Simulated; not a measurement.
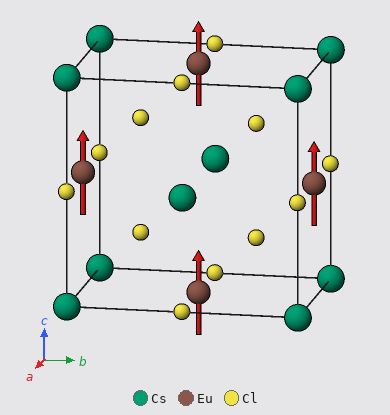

An orthographic spheres-only view of the structure, slightly off an axis. The parallelepiped is the cell (the run's own, in a reduced setting). Arrows are the site magnetic moments above 0.25 μB (those induced on non-metal atoms are left out); longer means larger, and red and blue are up and down (without spin-orbit coupling the axis itself is arbitrary).

This is the lowest state found for CsEuCl$_{3}$. Computed with DFT, PAW plane waves, PBE+U. Settings: a 420 eV plane-wave basis, k-points about 0.28 Å⁻¹ apart, Fermi-Dirac smearing of 0.1 eV, U_eff = 6.09 eV on Eu f, collinear spins.

> Classify the order and state the moments.

Ferromagnetic (within this cell). Site moments: 2 Eu +6.9 μB. The net spin moment of the whole cell is 14.0 μB, including what lies between the atoms and on sites without an arrow.

The model was built from an entry, possibly a prediction, of the Crystallography Open Database, scaled to 97.8 % of the listed volume. A relaxation with the program, DFT, PAW plane waves, PBE+U gave the geometry drawn.

Timing: the run behind this (10 atoms in its input) needed 3.2 min of wall time on 2 threads of Intel Xeon 6975P-C (Granite Rapids). Launch command: `dft run input.yaml --threads 2 --pin off --max-ram 4096MiB --backend cpu --events-out ev --progress --plain --runs-dir out`. The host was shared, and the program was a development build.
